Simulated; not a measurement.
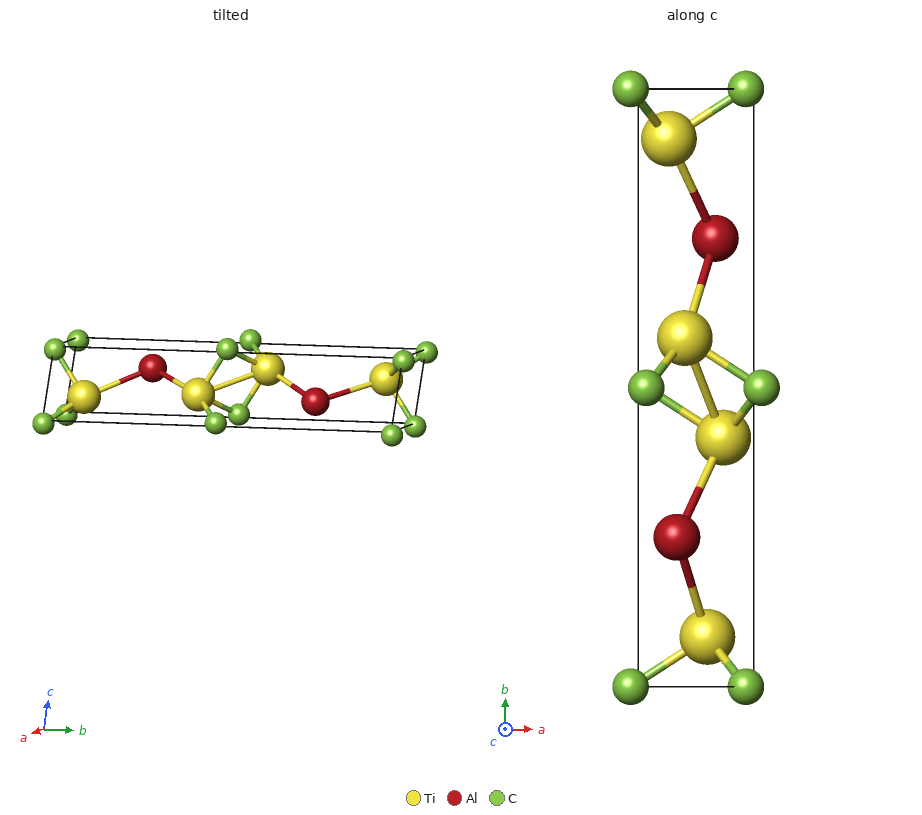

Ball-and-stick representation of a periodic structure, projected slightly off an axis and along the c axis. Lines trace the edges of the conventional unit cell.

Unit-cell dimensions: a = 3.038 Å, b = 13.637 Å, c = 3.038 Å, α = 90.00°, β = 120.00°, γ = 90.00°.

Sticks mark Al–Ti up to 3.18 Å, C–Ti up to 2.63 Å, Ti–Ti up to 2.94 Å (cut-off distances).

### What is the chemical formula?

Ti2AlC. The cell holds 4 Ti, 2 Al, 2 C, counting shared atoms by their share.

### Determine the space group.

P2_1 (No. 4), with Ti on 2a, Ti on 2a, Al on 2a and C on 2a.

### How do the bonded atoms link up through the crystal?

The bonds build a three-dimensional framework.

Starting structure: a structure listed in the Materials Project. The cell was then strained or its atoms displaced on purpose. The program was used for an electronic-structure calculation on it.

Run time: the PBEsol single point behind this (8 atoms in its input) took 23 s (wall time) on 2 threads of AMD EPYC 9R45 (Zen 5), with a peak memory of 1.6 GiB. The host was shared, and the program was a development build.
